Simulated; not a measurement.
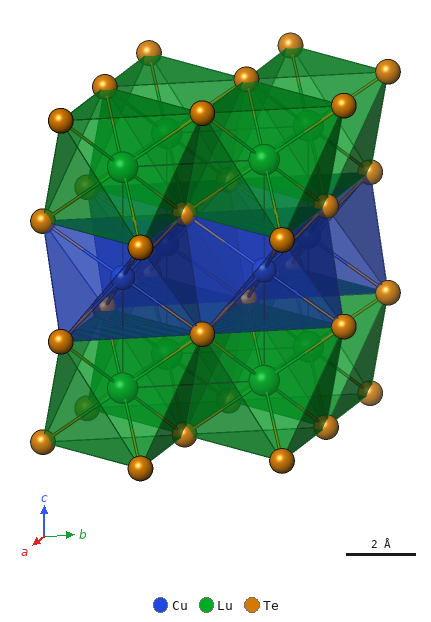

The structure as given in the input (polyhedral view of the cell of the calculation, seen slightly off an axis; polyhedra are completed across the faces of the cell).

## Density-of-states calculation, with input and output: LuCuTe₂ (part 1 of 2)

The run: density-of-states calculation of LuCuTe₂ (4 atoms in the cell). Method and program: DFT PBE+U by linear response, scalar-relativistic, plane waves, PAW, no spin polarisation.

The structure derives from a Materials Project entry. It belongs to a series of runs on one base structure; here: U by linear-response.

Input
```yaml
crystal:
  lattice:
    - [4.2177597138, 0.0, 0.0]
    - [-2.1088798569, 3.6526870592, 0.0]
    - [0.0, 0.0, 6.6379892455]
  atoms:
    - { symbol: Cu, position: [0.0, 0.0, 0.5] }
    - { symbol: Lu, position: [0.0, 0.0, 0.0] }
    - { symbol: Te, position: [0.3333333333, 0.6666666667, 0.2725999725] }
    - { symbol: Te, position: [0.6666666667, 0.3333333333, 0.7274000275] }
basis:
  ecutwfc: 420
  ecutrho_ratio: 4
kpoints:
  mp_grid: { grid: [6, 6, 4] }
hamiltonian:
  xc: pbe
  hubbard:
    sites: [{ species: Lu, l: f, u_eff: linear-response }]
    lr: { qmesh: [2, 2, 2] }
scf:
  occupations: { method: gaussian, width: 0.05 }
output:
  forces: true
  stress: true
  eigenvalues: true
  populations: true
  hubbard: { sites: [{ species: Lu, l: f }] }
  dos: { projected: true, de: 0.02 }
  write_density: true
  write_potential: true
  elf: true
  volumetric_format: npy
```

Run on 4 threads of Intel Xeon (Sapphire Rapids), 16 GiB of memory available, shared host.

Launched with:
```bash
dft run input.yaml --threads 4 --pin off --max-ram 6144MiB --backend cpu --events-out ev --progress --plain --runs-dir out
```

The program's output
```
Warning: output.stress: scf.convergence.dr2_threshold = 1e-7 eV (the SCF's general default) is looser than the 4e-10 eV advised for a printed stress (1e-10 eV for each atom of the cell: 4). What an SCF threshold leaves in a stress goes as its square root, and in the free energy as the threshold itself, and one threshold admits the most on a small cell: of the crystals measured, under no hybrid functional and no lock of the moments, on runs that ended without the residual-converged pass, on stresses that held no estimate of that error, the worst erred by over 100 MPa in a component at 1e-7 eV an atom and by under 5 at 1e-10. Set scf.convergence.dr2_threshold to 4e-10 eV or tighter. The threshold is an SCF's pass mark: one that does not reach it within its budget of iterations ends unconverged, or closes short of it on a stop that the run arms, and scf.convergence.dr2_threshold's page says what that costs each kind of run
Cu: projections on atomic orbitals take those of the free atom [Ne] 3s2 3p6 3d10 4s1, of charge +0.00 (hamiltonian.pseudopotentials.projection_atoms); the dataset's partial waves leave at most 2.0e-6 of an orbital's norm unspanned inside its sphere
Lu: projections on atomic orbitals take those of the free atom [Kr 4d10] 4f14 5s2 5p6 5d1 6s2, of charge +0.00 (hamiltonian.pseudopotentials.projection_atoms); the dataset's partial waves leave at most 5.1e-5 of an orbital's norm unspanned inside its sphere
Te: projections on atomic orbitals take those of the free atom [Kr] 4d10 5s2 5p4, of charge +0.00 (hamiltonian.pseudopotentials.projection_atoms); the dataset's partial waves leave at most 7.8e-6 of an orbital's norm unspanned inside its sphere
Engine: dft, x86_64-unknown-linux-gnu
Pseudopotentials: kind: paw
Pseudopotential: Cu, paw, valence charge 19, recommended cutoff 420 eV (normal), Cu.paw
Pseudopotential: Lu, paw, valence charge 25, recommended cutoff 420 eV (normal), Lu.paw
Pseudopotential: Te, paw, valence charge 16, recommended cutoff 420 eV (normal), Te.paw
Functional definition: PBE
  parameter kappa = 0.804
  parameter beta = 0.06672455060314922
  exchange = pbe_x(kappa = kappa, mu = beta*pi^2/3)
  correlation = pbe_c(beta = beta)
davidson cushion auto → off  (block headroom 8 ≥ Hubbard manifold empty extent 1; pin scf.eigensolver.cushion to override)
LR-U cycle 1: input U_eff = [0.000] eV
Crystal: 4 atoms, lattice volume = 102.266 Å³
Basis set: ecut = 420 eV, 1949 PW (Γ), exchange–correlation on 60×60×90 points (8 copies of the dense FFT grid, shifted against one another)
Bands: 46, of which v1, the nominal top of the filled ones, is band 38 counted from 1 (37 counted from 0)
Symmetry: 12 space group operations
Space group: P-3m1 (ITA 164), of the structure as read, at distance tolerance 4.7e-5 Å
k-points: 24 of 144
Non-local potential: Cu, projectors of the file, l = 0: 3, l = 1: 2, l = 2: 3, l = 3: 1
Non-local potential: Lu, projectors of the file, l = 0: 3, l = 1: 2, l = 2: 2, l = 3: 3
Non-local potential: Te, projectors of the file, l = 0: 2, l = 1: 2, l = 2: 2, l = 3: 2
PAW form: soft (Blöchl's): semilocal exchange-correlation on the pseudo side does not see the compensation charge
PAW one-centre angular grid: Cu, 590 points (default); XC on 64 Gauss nodes
PAW one-centre angular grid: Lu, 590 points (default); XC on 64 Gauss nodes
PAW one-centre angular grid: Te, 590 points (default); XC on 64 Gauss nodes
Initial density: superposition of atomic densities (chi_scale 0.1, normalization cell, long waves of neutral atoms under a Hubbard term (reshape's long-wave potential 0.07 eV rms, cloud 3.25 Å wide))
Initial wavefunctions: pseudopotential atomic-orbital guess
Functional: x = pbe(κ = 0.804, μ = 0.2195149727645171), c = pbe(β = 0.06672455060314922)
SCF iter   1: F=—  HF=-35330.542074 eV  |F-HF|=—  |Δ(HF+E_count)|=         —  Δρ=5.50e-1  dr2=4.31e2  ethr=1.00e-1  ⟨swp⟩=6.3  Hψ=2899  notcnv=0
preconditioner: auto → Kerker (q_TF=auto, 2.597 Å⁻¹)  [metal: Δε(μ)=0.020 eV  Ē_g=8.705 eV  σ=0.050 eV  W_gap=0.22  n_scr=34 (ndim 8)  ℏωp=23.2 eV  f_vac=0.004  D(μ)=13.83/eV (n_scr^D=220)]
SCF iter   2: F=—  HF=-35374.235245 eV  |F-HF|=—  |Δ(HF+E_count)|=    4.37e1  Δρ=4.16e-1  dr2=9.39e1  ethr=1.00e-1  ⟨swp⟩=4.3  Hψ=2934  notcnv=0  defer=2
preconditioner: auto → Resta (q_TF=auto, 2.597 Å⁻¹)  ε∞=4.5  [insulator: Δε(μ)=0.078 eV  Ē_g=12.354 eV  σ=0.050 eV  W_gap=0.70  n_scr=34 (ndim 8)  ℏωp=23.2 eV  f_vac=0.014 (ignored in choosing the arm: the first look at the density read no void)  D(μ)=1.11/eV (n_scr^D=2)  ε∞_Penn≈4.5]
SCF iter   3: F=—  HF=-35327.503979 eV  |F-HF|=—  |Δ(HF+E_count)|=    4.67e1  Δρ=2.07e-1  dr2=3.11e1  ethr=1.00e-1  ⟨swp⟩=4.0  Hψ=2531  notcnv=0
SCF iter   4: F=—  HF=-35322.144464 eV  |F-HF|=—  |Δ(HF+E_count)|=    5.36e0  Δρ=9.51e-2  dr2=1.00e1  ethr=4.10e-2  ⟨swp⟩=3.0  Hψ=2348  notcnv=0
SCF iter   5: F=—  HF=-35321.470434 eV  |F-HF|=—  |Δ(HF+E_count)|=   6.74e-1  Δρ=6.94e-2  dr2=4.73e0  ethr=1.32e-2  ⟨swp⟩=4.1  Hψ=2327  notcnv=0  defer=4
SCF iter   6: F=—  HF=-35320.837029 eV  |F-HF|=—  |Δ(HF+E_count)|=   6.33e-1  Δρ=4.30e-2  dr2=2.08e0  ethr=6.23e-3  ⟨swp⟩=2.4  Hψ=2218  notcnv=0  defer=2
iter 7 solved again at ethr=1.26e-4 eV; its pass at ethr=2.74e-3 eV (dr2=9.61e-2 eV) is discarded
SCF iter   7: F=—  HF=-35320.490569 eV  |F-HF|=—  |Δ(HF+E_count)|=   3.46e-1  Δρ=6.12e-3  dr2=9.51e-2  ethr=1.26e-4  ⟨swp⟩=4.0  Hψ=5220  notcnv=0
SCF iter   8: F=—  HF=-35320.546007 eV  |F-HF|=—  |Δ(HF+E_count)|=   5.54e-2  Δρ=2.07e-2  dr2=4.57e-1  ethr=1.25e-4  ⟨swp⟩=4.0  Hψ=2785  notcnv=0  recentre
SCF iter   9: F=—  HF=-35320.472556 eV  |F-HF|=—  |Δ(HF+E_count)|=   7.35e-2  Δρ=1.84e-3  dr2=3.38e-3  ethr=1.25e-4  ⟨swp⟩=4.8  Hψ=2982  notcnv=0  defer=3
SCF iter  10: F=—  HF=-35320.472317 eV  |F-HF|=—  |Δ(HF+E_count)|=   2.39e-4  Δρ=3.62e-4  dr2=1.19e-4  ethr=4.45e-6  ⟨swp⟩=4.0  Hψ=2453  notcnv=0
SCF iter  11: F=—  HF=-35320.472303 eV  |F-HF|=—  |Δ(HF+E_count)|=   1.34e-5  Δρ=1.47e-4  dr2=2.00e-5  ethr=1.56e-7  ⟨swp⟩=4.4  Hψ=2990  notcnv=0
SCF iter  12: F=—  HF=-35320.472297 eV  |F-HF|=—  |Δ(HF+E_count)|=   6.18e-6  Δρ=4.29e-5  dr2=1.65e-6  ethr=2.64e-8  ⟨swp⟩=3.0  Hψ=2668  notcnv=0
SCF iter  13: F=—  HF=-35320.472297 eV  |F-HF|=—  |Δ(HF+E_count)|=   1.51e-7  Δρ=1.67e-5  dr2=1.93e-7  ethr=2.17e-9  ⟨swp⟩=4.0  Hψ=2711  notcnv=0
SCF iter  14: F=—  HF=-35320.472297 eV  |F-HF|=—  |Δ(HF+E_count)|=   1.61e-8  Δρ=4.08e-6  dr2=1.16e-8  ethr=2.54e-10  ⟨swp⟩=4.0  Hψ=2536  notcnv=0
SCF iter  15: F=—  HF=-35320.472297 eV  |F-HF|=—  |Δ(HF+E_count)|=   2.35e-9  Δρ=1.95e-6  dr2=3.19e-9  ethr=1.53e-11  ⟨swp⟩=4.0  Hψ=2751  notcnv=0
SCF iter  16: F=—  HF=-35320.472297 eV  |F-HF|=—  |Δ(HF+E_count)|=  5.82e-11  Δρ=8.17e-7  dr2=4.77e-10  ethr=4.20e-12  ⟨swp⟩=4.0  Hψ=2607  notcnv=0
SCF iter  17: F=—  HF=-35320.472297 eV  |F-HF|=—  |Δ(HF+E_count)|=  2.18e-10  Δρ=2.68e-7  dr2=8.01e-11  ethr=2.11e-12 (applied; sched 1.00e-12)  ⟨swp⟩=3.0  Hψ=2233  notcnv=0
SCF iter  18: F=-35320.472297 eV  HF=-35320.472297 eV  |F-HF|=7.28e-12  |Δ(HF+E_count)|=  1.46e-11  Δρ=5.72e-8  dr2=3.83e-12  ethr=1.86e-12 (applied; sched 1.00e-12)  ⟨swp⟩=2.0  Hψ=2016  notcnv=0
SCF 1 converged in 18 iterations: F = -35320.472297 eV  dr2 = 3.83e-12
  greatest PAW one-centre occupation: 1.000 electrons in one spin orbital (limit 2), on the Cu atom at site 0 (counted from 0), in its partial waves of l = 0
LR-U reference ψ shed before the perturbed-orbit SCFs — 0.03 GiB of wavefunction and exchange-operator storage released
NSCF: frozen V_eff on 24 k-points
NSCF: frozen V_eff on 94 k-points
DFPT response loops at q = (0, -0.5, 0) (fractional): preconditioner auto → Resta (q_TF=auto, 2.597 Å⁻¹)  ε∞=13.4 (no band partly filled); β = 1.00, the filter's whole step (`scf.mixing.beta` (0.50) is not read by the response loops at its default; to damp them type it under 1.00, their step now; it binds the ground state too); Broyden in place of MSR1
NSCF: frozen V_eff on 94 k-points
DFPT response loops at q = (0, -0.5, -0.5) (fractional): mixed as the last ones told, above
NSCF: frozen V_eff on 24 k-points
DFPT response loops at q = (0, 0, 0) (fractional): mixed as the last ones told, above
NSCF: frozen V_eff on 48 k-points
DFPT response loops at q = (0, 0, -0.5) (fractional): mixed as the last ones told, above
LR-U cycle 1: largest |computed − input| of the U and V asked for = 53.9209 eV
LR-U result after 1 cycle(s), on the 2×2×2 q mesh at shift [0, 0, 0]:
  orbit [1]: n₀ = 13.9951, χ₀ = -0.0011 eV⁻¹, χ = -0.0010 eV⁻¹, U = 53.921 eV (written back: yes)
  q = [0.0000, 0.0000, 0.0000], weight 0.1250: sites [1] shifted on 24 pairs of k-points with 46 bands, 7 passes, the loops' stops and last bands leave some 7.1e-9 eV⁻¹ in χ
  q = [0.0000, 0.0000, -0.5000], weight 0.1250: sites [1] shifted on 24 pairs of k-points with 46 bands, 6 passes, the loops' stops and last bands leave some 8.1e-9 eV⁻¹ in χ
  q = [0.0000, -0.5000, 0.0000], weight 0.3750: sites [1] shifted on 47 pairs of k-points with 46 bands, 7 passes, the loops' stops and last bands leave some 6.4e-9 eV⁻¹ in χ
  q = [0.0000, -0.5000, -0.5000], weight 0.3750: sites [1] shifted on 47 pairs of k-points with 46 bands, 6 passes, the loops' stops and last bands leave some 7.8e-9 eV⁻¹ in χ
```

The run behind this (4 atoms in its input) took 31 s of wall time on 4 threads of Intel Xeon Platinum 8488C (Sapphire Rapids). The machine was shared with other jobs. The program was a development build.
